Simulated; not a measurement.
# Calculations on MoS$_{2}$

Part 1: Relaxation

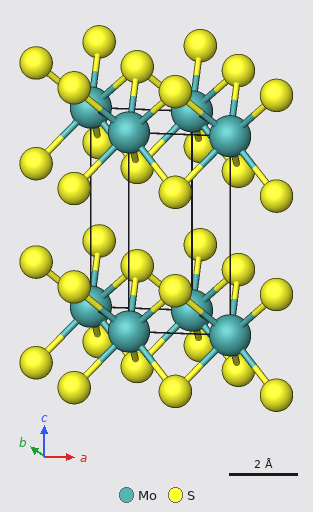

This is the input geometry for a relaxation of solid MoS2 (set up in P-6m2). The picture is a ball-and-stick view of the cell of the calculation, seen slightly off an axis.

Case: relaxed at 15 GPa.

Theory: DFT PBE+D3(BJ), scalar-relativistic, plane waves, PAW.

Input
```yaml
crystal:
  lattice:
    - [3.0110362507, 0.0, 0.0]
    - [-1.5055181253, 2.6076338849, 0.0]
    - [0.0, 0.0, 6.0805286652]
  atoms:
    - { symbol: Mo, position: [0.0, 0.0, 0.0] }
    - { symbol: S, position: [0.3333333333, 0.6666666667, 0.2528319219] }
    - { symbol: S, position: [0.3333333333, 0.6666666667, 0.7471680781] }
basis:
  ecutwfc: 420
kpoints:
  mp_grid: { grid: [12, 12, 6] }
hamiltonian:
  xc: pbe
  dispersion: d3bj
scf:
  occupations: { method: gaussian, width: 0.02 }
output:
  forces: true
  stress: true
  eigenvalues: true
relax:
  adjacent_minimum: "off"
  f_tol: 0.008
  max_steps: 50
  cell: { stress_tol: 0.08, p_target: 15.0 }
```

Run as
```bash
dft run input.yaml --threads 1 --pin off --max-ram 2560MiB --backend cpu --events-out ev --progress --plain --runs-dir out
```

Where does the relaxation end?

The largest moves relative to the cell, 0.041 Å, are those of S2 and S3. S3 goes along −c. Mo stays in place. Cell: a = b 3.011 → 3.031 Å (+0.7 %), c 6.081 → 6.073 Å (−0.1 %). Volume +1.2 %. Among the contacts that change: Mo1–S2 2.321 → 2.355 Å, Mo1–Mo1 3.011 → 3.031 Å. The space group stays P-6m2 (No. 187). Over 4 accepted moves (5 points after the start) the energy falls by 38.2 meV per atom. With the target pressure of 15 GPa, the enthalpy E + pV changes by −20.3 meV per atom. Largest force component: 1.2 eV/Å at the start, 0.00013 eV/Å at the end. Pressure: 22.48 GPa at the start and 14.99 GPa at the end. At 1 point the geometry stayed and the basis and grid were re-selected for the new cell (energy shift of less than 0.05 meV per atom at most each time).

Part 2: Relaxation

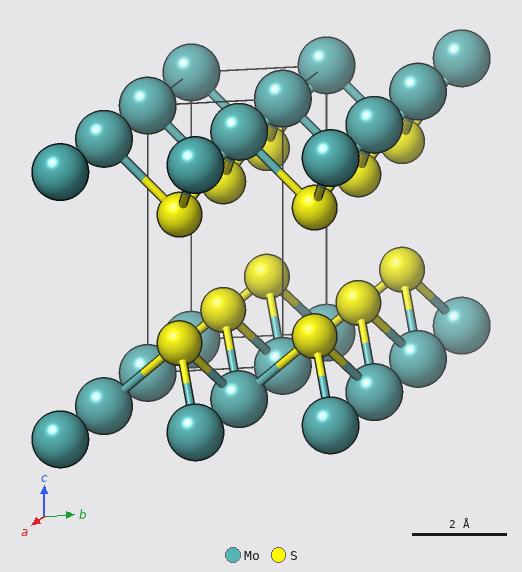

This is the input geometry for a relaxation of crystalline MoS2 (set up in P-6m2). Style: ball-and-stick. Shown: the cell of the calculation, repeated 3 × 2 × 1 with one cell outlined, slightly off an axis.

Case: relaxed at 30 GPa.

Level of theory: DFT PBE+D3(BJ), scalar-relativistic, plane waves, PAW.

Input file:
```yaml
crystal:
  lattice:
    - [2.951195841, 0.0, 0.0]
    - [-1.4755979205, 2.5558105699, 0.0]
    - [0.0, 0.0, 5.9133858673]
  atoms:
    - { symbol: Mo, position: [0.0, 0.0, 0.0] }
    - { symbol: S, position: [0.3333333333, 0.6666666667, 0.2596050012] }
    - { symbol: S, position: [0.3333333333, 0.6666666667, 0.7403949988] }
basis:
  ecutwfc: 420
kpoints:
  mp_grid: { grid: [12, 12, 6] }
hamiltonian:
  xc: pbe
  dispersion: d3bj
scf:
  occupations: { method: gaussian, width: 0.02 }
output:
  forces: true
  stress: true
  eigenvalues: true
  write_density: true
  write_potential: true
  elf: true
  volumetric_format: npy
relax:
  adjacent_minimum: "off"
  f_tol: 0.008
  max_steps: 50
  cell: { stress_tol: 0.08, p_target: 30.0 }
```

Launched with:
```bash
dft run input.yaml --threads 1 --pin off --max-ram 2560MiB --backend cpu --events-out ev --progress --plain --runs-dir out
```

Predict the outcome.

The energy falls by 10.0 meV per atom in 3 accepted moves (5 points after the start). With the target pressure of 30 GPa, the enthalpy E + pV changes by −24.2 meV per atom. Largest force component: 1.5 eV/Å at the start, 0.0033 eV/Å at the end. The pressure goes from 35.48 to 29.99 GPa. The line search rejected the trial step at point 1 of the run, counted from 0. The SCF was repeated once at an unchanged geometry on a basis and grid sized afresh for the cell, which shifted the energy by less than 0.05 meV per atom at most. The largest moves relative to the cell, 0.052 Å, are those of S2 and S3. S2 goes along +c. Mo stays in place. The volume changes by −0.5 %, with a = b 2.951 → 2.948 Å (−0.1 %), c 5.913 → 5.898 Å (−0.3 %). Near-neighbour distances that change, for instance: Mo1–S2 2.293 → 2.325 Å. The space group stays P-6m2 (No. 187). Cost: 33 s on 1 thread of Arm Neoverse V2, on a shared host, peak memory 0.37 GiB.

After the run, drawn alike:

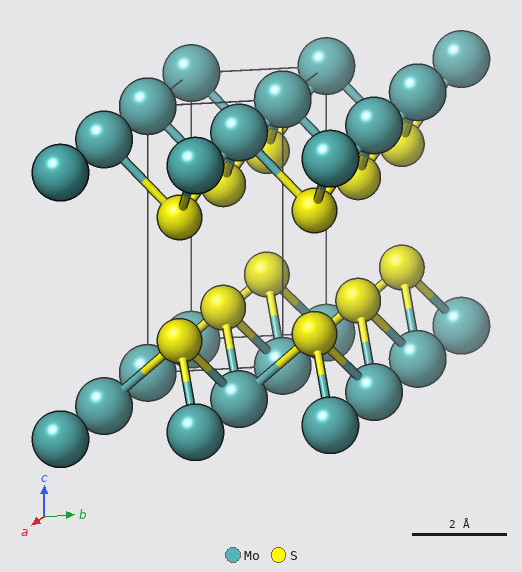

Part 3: A change

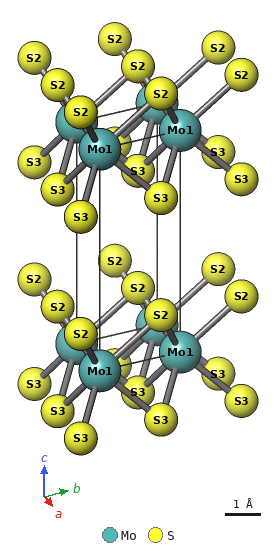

Reference structure: solid MoS2 (set up in P-6m2). A ball-and-stick model of the cell of the calculation, seen slightly off an axis.

Computed with DFT PBE+D3(BJ), scalar-relativistic, plane waves, PAW. Settings: plane-wave cutoff 420 eV; occupations gaussian; smearing width 0.02 eV; no spin polarisation. The k-mesh is chosen for each cell (12×12×4, 12×12×6).

Change: The crystal is put under a hydrostatic pressure of 30 GPa. Cell and atoms are relaxed at that pressure.

Question: What is the effect?

Answer: The drawn cell changes as follows: a = b 3.150 → 2.948 Å (−6.4 %), c 6.647 → 5.898 Å (−11.3 %); the volume changes by −22.3 %. The largest moves relative to the cell, 0.19 Å, are those of S2 and S3. S3 goes along −c. Mo stays in place. Among the bonded contacts that change: Mo–S 2.400 → 2.325 Å. The space group stays P-6m2 (No. 187). It costs 286 meV per atom. (The two runs use different k-meshes.) Pressure: 0.0 GPa before, 30.0 GPa after.

The changed structure in the same view:

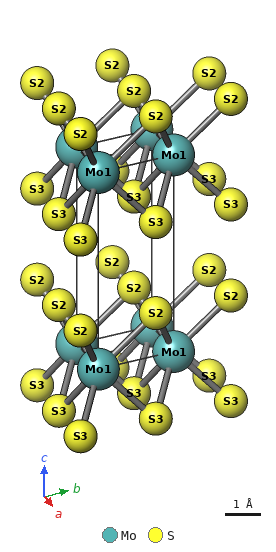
